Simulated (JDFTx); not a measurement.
# KF (Carobbiite) (Fm-3m) in JDFTx: equation of state

How stiff is KF (Carobbiite) in PBE, and what volume does it want? The cell is scaled to several volumes.

Program: JDFTx 1.7.0 (patched build). These are calculated values, not measurements. Logs are shortened: lines on timing, memory, paths and dates and some standing lists are left out, and cuts for length are marked. The log counts tension as positive stress, the text compression.

## Step 1: The crystal as given

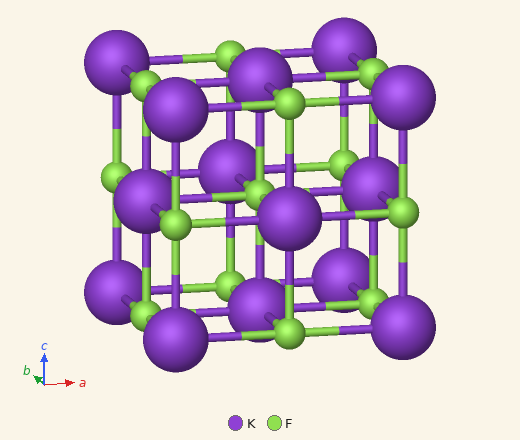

The structure, seen slightly off an axis (potassium purple, fluorine green).

## Step 2: Equation of state, PBE, 17.93 Å³/atom (volume scaled by 0.94)

KF.in

```
lattice \
    0.0000000000     4.9459936873     4.9459936873 \
    4.9459936873     0.0000000000     4.9459936873 \
    4.9459936873     4.9459936873     0.0000000000
coords-type Lattice
ion K      0.0000000000     0.0000000000     0.0000000000 1
ion F      0.5000000000     0.5000000000     0.5000000000 1

ion-species pseudo/K.upf
ion-species pseudo/F.upf
elec-cutoff 42
elec-ex-corr gga-PBE
kpoint-folding 9 9 9
elec-smearing Fermi 0.0018374661
elec-n-bands 14
electronic-SCF nIterations 100 energyDiffThreshold 1e-08
electronic-minimize nIterations 30 energyDiffThreshold 1e-7
forces-output-coords Cartesian

dump-name run.$VAR
dump End Ecomponents EigStats BandEigs Kpoints Forces Stress
```

Potentials or basis: PseudoDojo-SR-PBE-0.5-standard.

Run with:

```sh
$ jdftx -c 1 -i KF.in -o KF.out
```

Log:

```text
*************** JDFTx 1.7.0 (patched build) ***************

[... 9 lines left out ...]
---------- Initializing the Grid ----------
R =
[            0      4.94599      4.94599  ]
[      4.94599            0      4.94599  ]
[      4.94599      4.94599            0  ]
unit cell volume = 241.986
G =
[  -0.635179   0.635179   0.635179  ]
[   0.635179  -0.635179   0.635179  ]
[   0.635179   0.635179  -0.635179  ]
Minimum fftbox size, Smin = [  44  44  44  ]
Chosen fftbox size, S = [  48  48  48  ]

---------- Exchange Correlation functional ----------
Initalized PBE GGA exchange.
Initalized PBE GGA correlation.

---------- Setting up pseudopotentials ----------
Width of ionic core gaussian charges (only for fluid interactions / plotting) set to 0

Reading pseudopotential file 'pseudo/K.upf':
  'K' pseudopotential, 'PBE' functional
  Generated using ONCVPSP code by D. R. Hamann
  9 valence electrons, 3 orbitals, 6 projectors, 1001 radial grid points, with lMax = 2
    3S    l: 0   occupation:  2.0   eigenvalue: -1.298836
    3P    l: 1   occupation:  6.0   eigenvalue: -0.691386
    4S    l: 0   occupation:  1.0   eigenvalue: -0.085223
  WARNING: large normalization error in atomic orbital 2s (integral: 0.980832).
  Core radius for overlap checks: 1.56 bohrs.

Reading pseudopotential file 'pseudo/F.upf':
  'F' pseudopotential, 'PBE' functional
  Generated using ONCVPSP code by D. R. Hamann
  7 valence electrons, 2 orbitals, 5 projectors, 832 radial grid points, with lMax = 2
    2S    l: 0   occupation:  2.0   eigenvalue: -1.098789
    2P    l: 1   occupation:  5.0   eigenvalue: -0.408344
  Core radius for overlap checks: 1.56 bohrs.

Initialized 2 species with 2 total atoms.

Folded 1 k-points by 9x9x9 to 729 k-points.

---------- Setting up k-points, bands, fillings ----------
Reduced to 35 k-points under symmetry.
Computing the number of bands and number of electrons
Calculating initial fillings.
nElectrons:  16.000000   nBands: 14   nStates: 35

----- Setting up reduced wavefunction bases (one per k-point) -----
average nbasis = 3145.949 , ideal nbasis = 3145.999

---------- Setting up ewald sum ----------
Optimum gaussian width for ewald sums = 2.246385 bohr.
Real space sum over 1331 unit cells with max indices [  5  5  5  ]
Reciprocal space sum over 2197 terms with max indices [  6  6  6  ]

---------- Allocating electronic variables ----------
Initializing wave functions:  linear combination of atomic orbitals
Note: number of bands (14) exceeds available atomic orbitals (9)
K pseudo-atom occupations:   s ( 2 1 )  p ( 6 )
F pseudo-atom occupations:   s ( 2 )  p ( 5 )
	FillingsUpdate:  mu: +0.326082205  nElectrons: 16.000000
LCAOMinimize: Iter:   0  F: -52.4283279559061555  |grad|_K:  5.631e-03  alpha:  1.000e+00
	FillingsUpdate:  mu: +0.292030628  nElectrons: 16.000000
LCAOMinimize: Iter:   1  F: -52.4862912617899653  |grad|_K:  2.448e-03  alpha:  3.310e-01  linmin: -2.512e-01  cgtest:  8.365e-01
LCAOMinimize: Encountered beta<0, resetting CG.
[... 11 lines of inner loops ...]
LCAOMinimize: Iter:   5  F: -52.4964127114269132  |grad|_K:  2.423e-06  alpha:  9.237e-01  linmin: -6.014e-04  cgtest:  4.855e-03
	FillingsUpdate:  mu: +0.282168167  nElectrons: 16.000000
LCAOMinimize: Iter:   6  F: -52.4964127216728897  |grad|_K:  5.951e-07  alpha:  5.084e-01  linmin: -3.468e-05  cgtest: -3.560e-03
LCAOMinimize: Converged (|Delta F|<1.000000e-06 for 2 iters).

-------- Electronic minimization -----------
Will mix electronic density at each iteration.
	FillingsUpdate:  mu: +0.282168167  nElectrons: 16.000000
	FillingsUpdate:  mu: +0.266871968  nElectrons: 16.000000
SCF: Cycle:  0   F: -52.509344568372725   dF: -1.293e-02   |Residual|: 1.650e-01   |deigs|: 4.070e-01
	FillingsUpdate:  mu: +0.263835162  nElectrons: 16.000000
SCF: Cycle:  1   F: -52.533232944046148   dF: -2.389e-02   |Residual|: 2.645e-02   |deigs|: 4.286e-02
	FillingsUpdate:  mu: +0.265079415  nElectrons: 16.000000
SCF: Cycle:  2   F: -52.533999996395679   dF: -7.671e-04   |Residual|: 4.808e-03   |deigs|: 1.293e-02
	FillingsUpdate:  mu: +0.266150284  nElectrons: 16.000000
SCF: Cycle:  3   F: -52.534052202343950   dF: -5.221e-05   |Residual|: 1.789e-03   |deigs|: 5.767e-03
	FillingsUpdate:  mu: +0.266995819  nElectrons: 16.000000
SCF: Cycle:  4   F: -52.534062481898104   dF: -1.028e-05   |Residual|: 3.663e-04   |deigs|: 3.752e-03
	FillingsUpdate:  mu: +0.267188901  nElectrons: 16.000000
SCF: Cycle:  5   F: -52.534063804358091   dF: -1.322e-06   |Residual|: 2.302e-04   |deigs|: 1.440e-03
	FillingsUpdate:  mu: +0.267275790  nElectrons: 16.000000
SCF: Cycle:  6   F: -52.534064488520841   dF: -6.842e-07   |Residual|: 2.970e-05   |deigs|: 2.128e-03
	FillingsUpdate:  mu: +0.267292138  nElectrons: 16.000000
SCF: Cycle:  7   F: -52.534064641628902   dF: -1.531e-07   |Residual|: 2.616e-05   |deigs|: 9.767e-04
	FillingsUpdate:  mu: +0.267297190  nElectrons: 16.000000
SCF: Cycle:  8   F: -52.534064722960174   dF: -8.133e-08   |Residual|: 2.601e-05   |deigs|: 2.055e-03
	FillingsUpdate:  mu: +0.267297429  nElectrons: 16.000000
SCF: Cycle:  9   F: -52.534064738573775   dF: -1.561e-08   |Residual|: 2.819e-05   |deigs|: 1.068e-03
	FillingsUpdate:  mu: +0.267298478  nElectrons: 16.000000
SCF: Cycle: 10   F: -52.534064745781478   dF: -7.208e-09   |Residual|: 3.834e-05   |deigs|: 1.516e-03
	FillingsUpdate:  mu: +0.267297230  nElectrons: 16.000000
SCF: Cycle: 11   F: -52.534064747411819   dF: -1.630e-09   |Residual|: 3.352e-05   |deigs|: 8.217e-04
SCF: Converged (|Delta E|<1.000000e-08 for 2 iters).

Setting wave functions to eigenvectors of Hamiltonian

# Stress tensor in Cartesian coordinates [Eh/a0^3]:
[  -0.00012853            0            0  ]
[            0  -0.00012853            0  ]
[            0            0  -0.00012853  ]

# Ionic positions in lattice coordinates:
ion K   0.000000000000000   0.000000000000000   0.000000000000000 1
ion F   0.500000000000000   0.500000000000000   0.500000000000000 1

# Forces in Cartesian coordinates:
force K   0.000000000000000   0.000000000000000  -0.000000000000000 1
force F  -0.000000000000000  -0.000000000000000   0.000000000000000 1

# Energy components:
   Eewald =      -37.0672942329356658
       EH =       13.7233630053219571
     Eloc =      -47.6703087546784019
      Enl =        1.6368095777039899
      Exc =      -12.0216098261427700
 Exc_core =        2.2891410609478107
       KE =       26.5758344223712548
-------------------------------------
     Etot =      -52.5340647474118185
       TS =        0.0000000000000017
-------------------------------------
        F =      -52.5340647474118185

IonicMinimize: Iter:   0  F: -52.534064747411819  |grad|_K:        nan
IonicMinimize: None of the convergence criteria satisfied after 0 iterations.

#--- Lowdin population analysis ---
# oxidation-state K +0.852
# oxidation-state F -0.775

Dumping 'run.eigStats' ...
	eMin: -0.880559 at state 0 ( [ +0.000000 +0.000000 +0.000000 ] spin 0 )
	HOMO: +0.073108 at state 0 ( [ +0.000000 +0.000000 +0.000000 ] spin 0 )
	mu  : +0.267297
	LUMO: +0.313375 at state 0 ( [ +0.000000 +0.000000 +0.000000 ] spin 0 )
	eMax: +0.665149 at state 24 ( [ +0.000000 +0.444444 -0.444444 ] spin 0 )
	HOMO-LUMO gap: +0.240268
	Optical gap  : +0.240268 at state 0 ( [ +0.000000 +0.000000 +0.000000 ] spin 0 )
Done!
[note: mu as printed may lie anywhere between the filled and the empty levels]
```

Run time: 1.9 min. Hardware: 1 thread of Arm Neoverse V1, shared host; peak memory 0.12 GiB.

Results:

```yaml
Free_energy: -1429.5247 eV
Pressure: 3.8 GPa
Band_gap_on_the_k_mesh: 6.54 eV, direct
Loewdin_charges: K +0.85; F -0.78 e
```

Caveat: the empty levels aren't tightly converged; an odd mesh through Γ misses points on the zone boundary, where band edges often lie.

## Step 3: Equation of state, PBE, 18.31 Å³/atom (volume scaled by 0.96)

Changes to KF.in since step 2:

```diff
@@ -1,5 +1,5 @@
 lattice \
-    0.0000000000     4.9459936873     4.9459936873 \
-    4.9459936873     0.0000000000     4.9459936873 \
-    4.9459936873     4.9459936873     0.0000000000
+    0.0000000000     4.9808257763     4.9808257763 \
+    4.9808257763     0.0000000000     4.9808257763 \
+    4.9808257763     4.9808257763     0.0000000000
 coords-type Lattice
```

Potentials or basis: PseudoDojo-SR-PBE-0.5-standard.

Run with:

```sh
$ jdftx -c 1 -i KF.in -o KF.out
```

Wall time 1.9 min (1 thread of Arm Neoverse V1, shared host); peak memory 0.12 GiB.

The run converged. Its results:

- Free energy: -1429.5406 eV
- Pressure: 2.8 GPa
- Band gap on the k mesh: 6.42 eV, direct
- Loewdin charges: K +0.85; F -0.78 e

Caveat: the empty levels aren't tightly converged; an odd mesh through Γ misses points on the zone boundary, where band edges often lie.

## Step 4: Equation of state, PBE, 18.69 Å³/atom (volume scaled by 0.98)

Changes to KF.in since step 3:

```diff
@@ -1,5 +1,5 @@
 lattice \
-    0.0000000000     4.9808257763     4.9808257763 \
-    4.9808257763     0.0000000000     4.9808257763 \
-    4.9808257763     4.9808257763     0.0000000000
+    0.0000000000     5.0151773845     5.0151773845 \
+    5.0151773845     0.0000000000     5.0151773845 \
+    5.0151773845     5.0151773845     0.0000000000
 coords-type Lattice
```

Run with:

```sh
$ jdftx -c 1 -i KF.in -o KF.out
```

Wall time 1.9 min (1 thread of Arm Neoverse V1, shared host); peak memory 0.12 GiB.

The run converged. Its results:

```
Free energy            : -1429.5522 eV
Pressure               : 2.0 GPa
Band gap on the k mesh : 6.31 eV, direct
Loewdin charges        : K +0.85; F -0.78 e
```

Caveat: the empty levels aren't tightly converged; an odd mesh through Γ misses points on the zone boundary, where band edges often lie.

## Step 5: Equation of state, PBE, 19.07 Å³/atom

Changes to KF.in since step 4:

```diff
@@ -1,5 +1,5 @@
 lattice \
-    0.0000000000     5.0151773845     5.0151773845 \
-    5.0151773845     0.0000000000     5.0151773845 \
-    5.0151773845     5.0151773845     0.0000000000
+    0.0000000000     5.0490647461     5.0490647461 \
+    5.0490647461     0.0000000000     5.0490647461 \
+    5.0490647461     5.0490647461     0.0000000000
 coords-type Lattice
```

Potentials or basis: PseudoDojo-SR-PBE-0.5-standard.

Run with:

```sh
$ jdftx -c 1 -i KF.in -o KF.out
```

Log:

```text
*************** JDFTx 1.7.0 (patched build) ***************

Input parsed successfully to the following command list (including defaults):
[... the input with its defaults ...]

---------- Setting up symmetries ----------

Found 48 point-group symmetries of the bravais lattice
Found 48 space-group symmetries with basis
Applied RMS atom displacement 0 bohrs to make symmetries exact.

---------- Initializing the Grid ----------
R =
[            0      5.04906      5.04906  ]
[      5.04906            0      5.04906  ]
[      5.04906      5.04906            0  ]
unit cell volume = 257.432
G =
[  -0.622213   0.622213   0.622213  ]
[   0.622213  -0.622213   0.622213  ]
[   0.622213   0.622213  -0.622213  ]
Minimum fftbox size, Smin = [  44  44  44  ]
Chosen fftbox size, S = [  48  48  48  ]

---------- Exchange Correlation functional ----------
Initalized PBE GGA exchange.
Initalized PBE GGA correlation.

---------- Setting up pseudopotentials ----------
Width of ionic core gaussian charges (only for fluid interactions / plotting) set to 0

[... 81 lines left out ...]
Setting wave functions to eigenvectors of Hamiltonian

# Stress tensor in Cartesian coordinates [Eh/a0^3]:
[ -4.37635e-05            0            0  ]
[            0 -4.37635e-05            0  ]
[            0            0 -4.37635e-05  ]

# Ionic positions in lattice coordinates:
ion K   0.000000000000000   0.000000000000000   0.000000000000000 1
ion F   0.500000000000000   0.500000000000000   0.500000000000000 1

# Forces in Cartesian coordinates:
force K   0.000000000000000  -0.000000000000000  -0.000000000000000 1
force F  -0.000000000000000  -0.000000000000000   0.000000000000000 1

# Energy components:
   Eewald =      -36.3106065183663986
       EH =       14.1644356186235978
     Eloc =      -48.8392074650223407
      Enl =        1.6413454289542155
      Exc =      -12.0073121497400024
 Exc_core =        2.2891412997796086
       KE =       26.5268374107661735
-------------------------------------
     Etot =      -52.5353663750051396
       TS =        0.0000000000007610
-------------------------------------
        F =      -52.5353663750058999

IonicMinimize: Iter:   0  F: -52.535366375005900  |grad|_K:  1.064e-40
IonicMinimize: Converged (|grad|_K<1.000000e-04).

#--- Lowdin population analysis ---
# oxidation-state K +0.850
# oxidation-state F -0.775

Dumping 'run.eigStats' ...
	eMin: -0.903225 at state 0 ( [ +0.000000 +0.000000 +0.000000 ] spin 0 )
	HOMO: +0.056516 at state 0 ( [ +0.000000 +0.000000 +0.000000 ] spin 0 )
	mu  : +0.100000
	LUMO: +0.284298 at state 0 ( [ +0.000000 +0.000000 +0.000000 ] spin 0 )
	eMax: +0.637867 at state 23 ( [ +0.000000 +0.444444 +0.444444 ] spin 0 )
	HOMO-LUMO gap: +0.227782
	Optical gap  : +0.227782 at state 0 ( [ +0.000000 +0.000000 +0.000000 ] spin 0 )
Done!
[note: mu as printed may lie anywhere between the filled and the empty levels]
```

It took 1.9 min on 1 thread of Arm Neoverse V1, shared host; peak memory 0.12 GiB.

Results:

```
Free energy            : -1429.5601 eV
Pressure               : 1.3 GPa
Band gap on the k mesh : 6.20 eV, direct
Loewdin charges        : K +0.85; F -0.78 e
```

Caveat: the empty levels aren't tightly converged; an odd mesh through Γ misses points on the zone boundary, where band edges often lie.

## Step 6: Equation of state, PBE, 19.46 Å³/atom (volume scaled by 1.02)

Changes to KF.in since step 5:

```diff
@@ -1,5 +1,5 @@
 lattice \
-    0.0000000000     5.0490647461     5.0490647461 \
-    5.0490647461     0.0000000000     5.0490647461 \
-    5.0490647461     5.0490647461     0.0000000000
+    0.0000000000     5.0825032354     5.0825032354 \
+    5.0825032354     0.0000000000     5.0825032354 \
+    5.0825032354     5.0825032354     0.0000000000
 coords-type Lattice
```

Potentials or basis: PseudoDojo-SR-PBE-0.5-standard.

Run with:

```sh
$ jdftx -c 1 -i KF.in -o KF.out
```

It took 1.9 min on 1 thread of Arm Neoverse V1, shared host; peak memory 0.12 GiB.

The run converged. Its results:

```
Free energy            : -1429.5647 eV
Pressure               : 0.6 GPa
Band gap on the k mesh : 6.09 eV, direct
Loewdin charges        : K +0.85; F -0.77 e
```

Caveat: the empty levels aren't tightly converged; an odd mesh through Γ misses points on the zone boundary, where band edges often lie.

## Step 7: Equation of state, PBE, 19.84 Å³/atom (volume scaled by 1.04)

Changes to KF.in since step 6:

```diff
@@ -1,5 +1,5 @@
 lattice \
-    0.0000000000     5.0825032354     5.0825032354 \
-    5.0825032354     0.0000000000     5.0825032354 \
-    5.0825032354     5.0825032354     0.0000000000
+    0.0000000000     5.1155074280     5.1155074280 \
+    5.1155074280     0.0000000000     5.1155074280 \
+    5.1155074280     5.1155074280     0.0000000000
 coords-type Lattice
```

Run with:

```sh
$ jdftx -c 1 -i KF.in -o KF.out
```

Run time: 1.9 min. Hardware: 1 thread of Arm Neoverse V1, shared host; peak memory 0.13 GiB.

It converged, with:

```yaml
Free_energy: -1429.5662 eV
Pressure: 0.0 GPa
Band_gap_on_the_k_mesh: 6.00 eV, direct
Loewdin_charges: K +0.85; F -0.77 e
```

Caveat: the empty levels aren't tightly converged; an odd mesh through Γ misses points on the zone boundary, where band edges often lie.

## Step 8: Equation of state, PBE, 20.22 Å³/atom (volume scaled by 1.06)

Changes to KF.in since step 7:

```diff
@@ -1,5 +1,5 @@
 lattice \
-    0.0000000000     5.1155074280     5.1155074280 \
-    5.1155074280     0.0000000000     5.1155074280 \
-    5.1155074280     5.1155074280     0.0000000000
+    0.0000000000     5.1480911564     5.1480911564 \
+    5.1480911564     0.0000000000     5.1480911564 \
+    5.1480911564     5.1480911564     0.0000000000
 coords-type Lattice
```

Run with:

```sh
$ jdftx -c 1 -i KF.in -o KF.out
```

It took 1.8 min on 1 thread of Arm Neoverse V1, shared host; peak memory 0.13 GiB.

Results (log left out):

```yaml
Free_energy: -1429.5651 eV
Pressure: -0.5 GPa
Band_gap_on_the_k_mesh: 5.90 eV, direct
Loewdin_charges: K +0.85; F -0.77 e
```

Caveat: the empty levels aren't tightly converged; an odd mesh through Γ misses points on the zone boundary, where band edges often lie.

## Step 9: Equation of state, PBE

Potentials or basis: PseudoDojo-SR-PBE-0.5-standard.

This step only gathers the single runs of the series.

What came out:

| Quantity | Value |
| --- | --- |
| Equilibrium volume | 19.86 Å³/atom |
| Bulk modulus | 29 GPa |
| Pressure derivative of the bulk modulus | 4.8 |

Energy against volume, from the lowest point:
```tsv
volume (Å³/atom)	energy (meV/atom)
17.929	20.76
18.311	12.83
18.692	7.00
19.074	3.05
19.455	0.78
19.837	0.00
20.218	0.56
```

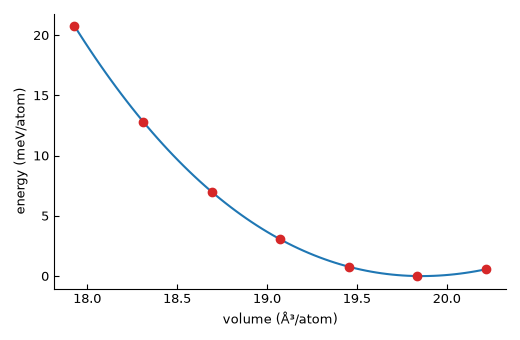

E(V) and its fit.

Caveat: the empty levels aren't tightly converged. Zero-point motion and thermal expansion aren't in these numbers.
